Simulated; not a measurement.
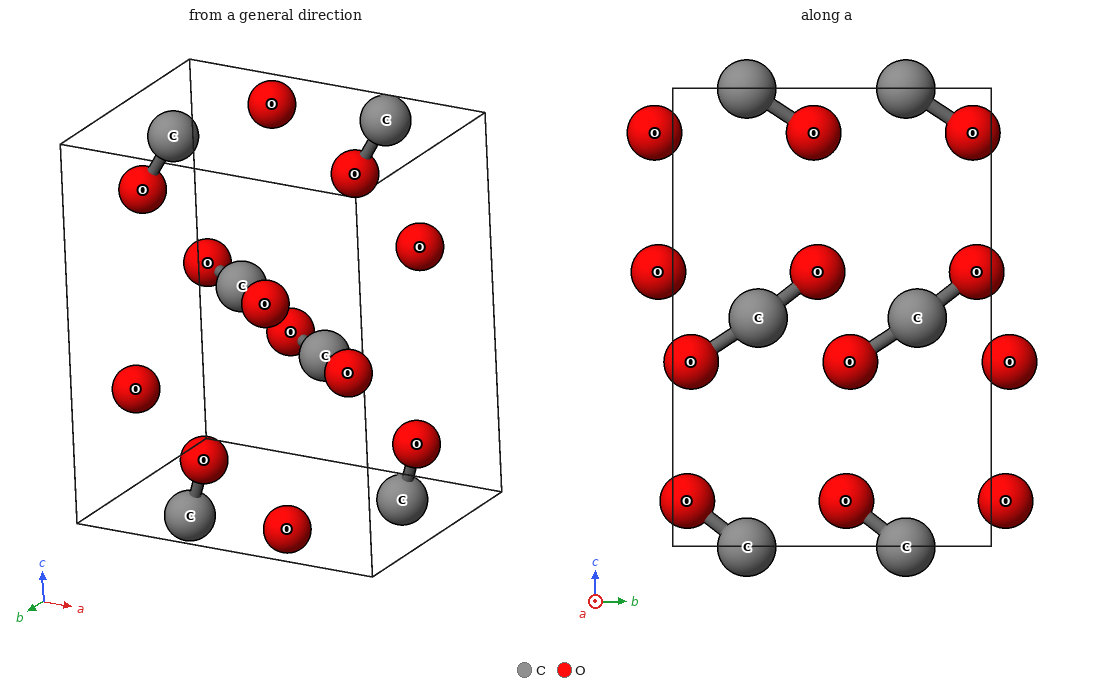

Figure: ball-and-stick view from a general direction and along the a axis. The frame is the conventional unit cell; atoms at its boundary are shown with their periodic copies.

Counted as bonded: C–O up to 1.65 Å (cut-off distances).

Q: What is the formula unit?

A: CO2. The cell holds 4 C, 8 O, counting shared atoms by their share.

Q: What are the crystal system and the lattice centring?

A: Base-centred monoclinic.

Q: Which of the 230 space groups is it?

A: Cc (No. 9), with C on 4a, O on 4a and O on 4a.

Q: What is the coordination of O?

A: Each O has one C.

Q: Describe the environment of the C atoms.

A: Each C has two O.

Q: Is the bonded network molecular, chain-like, layered or three-dimensional?

A: The bonds build separate CO2 groups.

Origin of the cell: a structure listed in the Materials Project. The cell was then strained or its atoms displaced on purpose. An electronic-structure calculation with the program was run on it.

At this level of theory the cell isn't at rest (compressed, at 35 GPa and force components up to 11.5 eV/Å), so its distances can differ from those at equilibrium, the more so the softer the solid.

The PBE single point behind this (6 atoms in its input) needed 7.4 s on one thread (processor not recorded). The program was a development build.
